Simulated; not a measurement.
FeO2

```
Fe O
1.0
     3.03108    0.00000    0.00000
    -1.51554    2.62499    0.00000
     0.00000    0.00000   14.95769
Fe O
3 6
Direct
  0.33333 0.66667 0.16667
  0.00000 0.00000 0.50000
  0.66667 0.33333 0.83333
  0.00000 0.00000 0.23208
  0.66667 0.33333 0.56542
  0.33333 0.66667 0.89875
  0.66667 0.33333 0.10125
  0.33333 0.66667 0.43458
  0.00000 0.00000 0.76792
```

Space group R-3m; a cell that goes back to a database of computed crystals (as listed there, or changed since), not necessarily the ambient phase; not relaxed (largest force 1.6 eV/Å); computed pressure about −22 GPa in this cell; spin-polarised.

Level of theory: Kohn-Sham DFT of a periodic cell, PBE, built-in PAW.

Question: Predict the valence pseudo-density, electron localisation function and spin density between the atoms.

Answer: Fe–O (2.00 Å): ρ at the midpoint is about 0.62 e/Å³; the ELF peaks at about 0.85 in the valence shell of O, 0.7 Å from its nucleus, and is about 0.25 at the midpoint: no shared electron pair shows on this line.
The largest spin moments sit on Fe: +1.8 μB (×3) in one cell of 9 atoms: parallel main moments, as the calculation's own cell holds one site of this kind. The cell of the calculation (3 atoms) carries 2.0 μB of net spin moment.

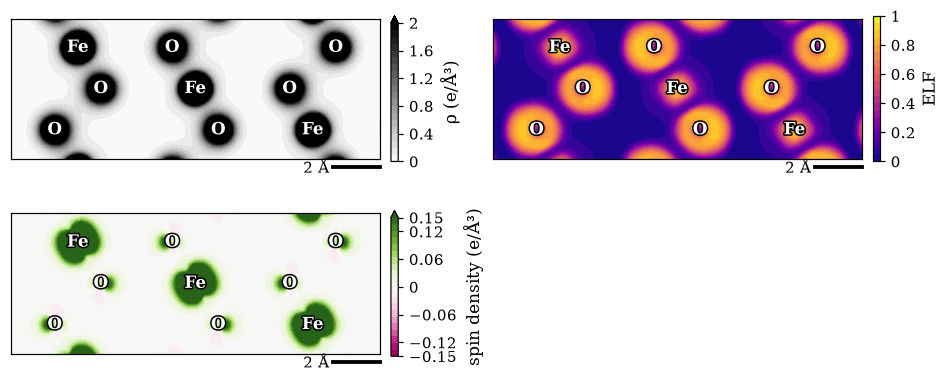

Computed valence pseudo-density, electron localisation function and spin density on the (110) plane of the conventional cell, in this order. 

Timing: a run of the PBE single point behind this (3 atoms in its input) took 18 s of wall time on one thread of Intel Xeon at 2.3 GHz, with a peak memory of 0.49 GiB. Command: `dft run input.yaml --threads 1 --pin off --max-ram 3584MiB --backend cpu --events-out ev --progress --plain --runs-dir out`. The host was shared with other jobs. The program was a development build.
